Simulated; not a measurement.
Consider this structure.

```
CELL_PARAMETERS angstrom
5.97845 0.00000 0.00000
0.00000 5.97845 0.00000
0.00000 0.00000 5.97845
ATOMIC_POSITIONS crystal
Ag 0.00000 0.00000 0.00000
I 0.25000 0.25000 0.25000
Ag 0.00000 0.50000 0.50000
I 0.25000 0.75000 0.75000
Ag 0.50000 0.00000 0.50000
I 0.75000 0.25000 0.75000
Ag 0.50000 0.50000 0.00000
I 0.75000 0.75000 0.25000
```

What crystal do these data define?

Answer. The structure is one of AgI. It takes space group F-43m (No. 216) on a face-centred cubic lattice. Prototype: zinc blende (sphalerite type). The cell comprises 4 formula units: 4 Ag, 4 I. The Ag atoms are each bonded to four I in a tetrahedral arrangement at 2.59 Å. Each I atom has four Ag in a tetrahedral arrangement at 2.59 Å around it. The bonds build a three-dimensional framework.

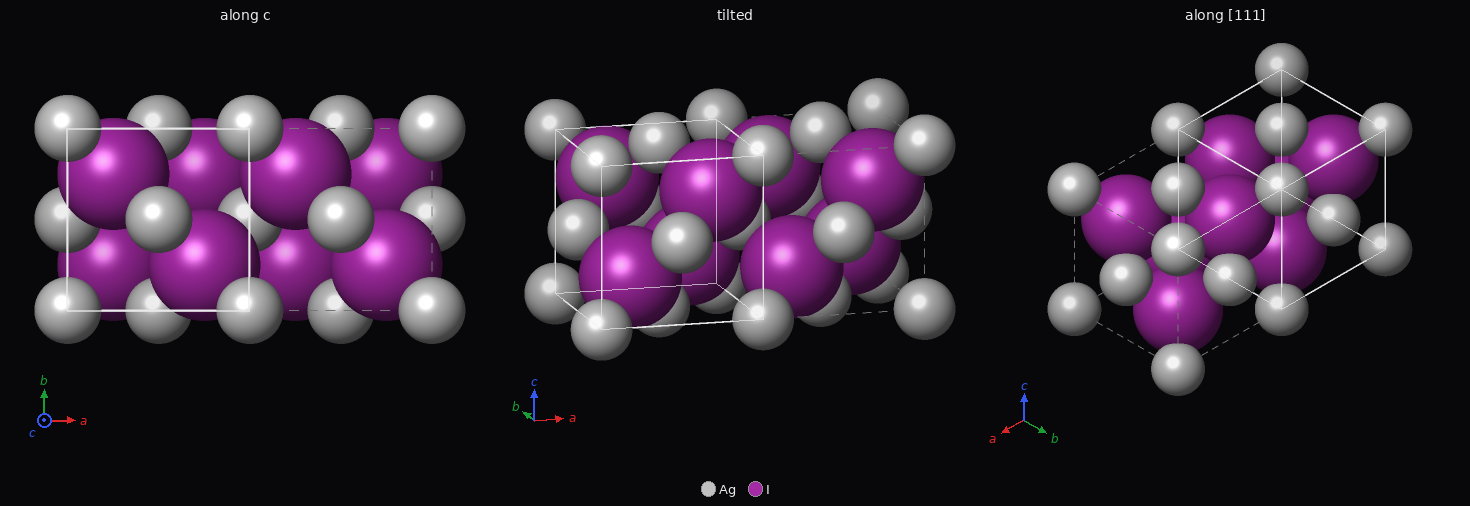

Drawn in the space-filling manner and seen along the c axis, slightly off an axis and along [111]. A 2×1×1 array of cells is drawn; the conventional unit cell has the solid edges. Colours: silver light grey, iodine pink.

Source of the structure: a structure as deposited in the Crystallography Open Database. The cell was then strained or its atoms displaced on purpose. It went into a calculation with the program.

Run time: the LDA phonon run behind this took 3 min of wall time on one thread (processor not recorded). Command: `dft run input.yaml --threads 1 --pin off --max-ram 1228MiB --backend cpu --events-out ev --progress --plain --runs-dir out`. The program was a development build.
